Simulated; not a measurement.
A periodic structure is given below.

```xyz
16
Lattice="6.5964 0.0000 0.0000 0.0000 3.9970 0.0000 0.0000 0.0000 13.5459" Properties=species:S:1:pos:R:3 pbc="T T T"
Ge    6.1814    0.0000    7.7768
Ge    6.1814    1.9985    4.6153
Ge    6.1814    0.0000    1.1538
Ge    6.1814    1.9985   11.2383
Ge    2.8832    1.9985    8.9306
Ge    2.8832    0.0000    5.7691
Ge    2.8832    1.9985    2.3077
Ge    2.8832    0.0000   12.3921
Ge    3.7132    0.0000    7.7768
Ge    3.7132    1.9985    4.6153
Ge    3.7132    0.0000    1.1538
Ge    3.7132    1.9985   11.2383
Ge    0.4150    1.9985    8.9306
Ge    0.4150    0.0000    5.7691
Ge    0.4150    1.9985    2.3077
Ge    0.4150    0.0000   12.3921
```

Q: Characterise the structure given above.

A: The element is germanium. It is primitive orthorhombic, space group Pmma (No. 51). The cell holds 16 atoms. The coordination shell of Ge holds four Ge in a distorted tetrahedral arrangement at 2.17 to 2.47 Å. The bonds build a three-dimensional framework.

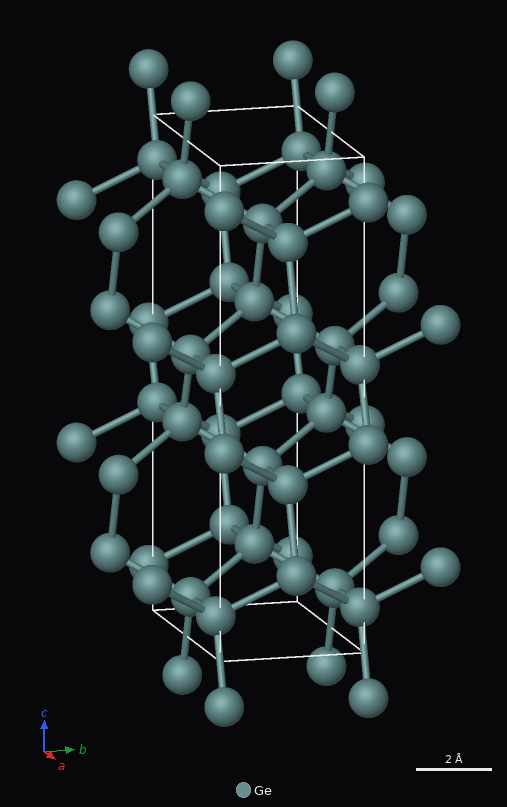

Crystal structure, ball-and-stick style, seen slightly off an axis. The box is the conventional unit cell; atoms on or close to its faces, edges and corners are drawn wherever they repeat. Bonded atoms from the next cells complete the picture. Colours: germanium teal.

It goes back to a structure listed in the Materials Project. The crystal was then opened or pressed together across a cut. An electronic-structure calculation with the program was run on it.

At this level of theory the run's own cell isn't at rest (forces up to 3.4 eV/Å), so its distances can differ from those at equilibrium, the more so the softer the solid.

The PBEsol single point behind this (16 atoms in its input) took 99 s of wall time on 2 threads of virtual AMD Turin (Zen 5), with a peak memory of 2.7 GiB. The command was `dft run input.yaml --threads 2 --pin off --max-ram 5120MiB --backend cpu --events-out ev --progress --plain --runs-dir out`. The host was shared with other jobs. The program was a development build.
